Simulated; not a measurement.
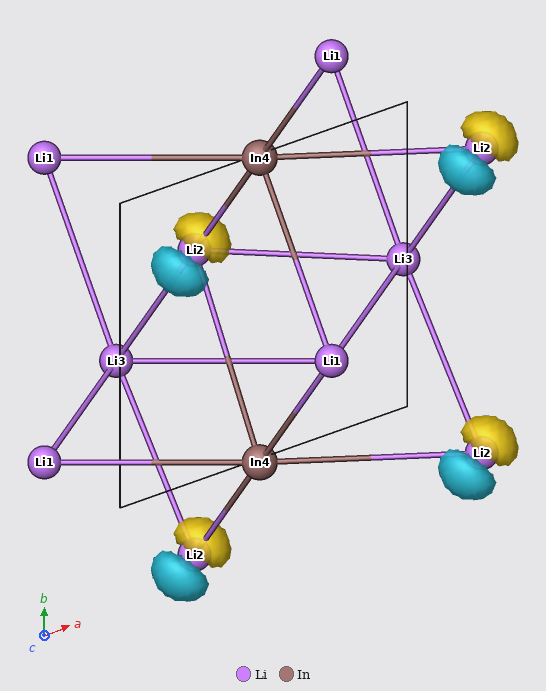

Li3In: one atom of the 4-atom cell (and its periodic copies) was moved a little. Density after less density before, yellow at +0.8 and cyan at −0.8 e/Å³, seen along the c axis; cell a = 4.66 Å, b = 4.66 Å, c = 4.66 Å, α = 60.00°, β = 60.00°, γ = 60.00°. The lobes lie largely inside the PAW sphere, where the density is a smoothed one.

Space group Fm-3m. The cell comes from a database of computed structures, not from a measurement.

All numbers below come from an electronic-structure code, DFT PBEsol, scalar-relativistic, plane waves, PAW.

Which atom moved, and which way?

Li2 moved towards the yellow lobe, up and to the right in the picture. In the run the shift was 0.15 Å along [1 1 −1] in the axes of the cell drawn.

How much does the computed force on the atom change?

The force on it changes by 0.36 eV/Å along the move, against it: a stiffness of about 2.4 eV/Å² for this sublattice shift.

Time and hardware: of two timed runs behind this (inputs of 4 atoms), the shorter took 42 s of wall time and the longer 74 s, on one thread of Arm Neoverse N1. The hosts were shared, so the times are rough. The program was a development build.
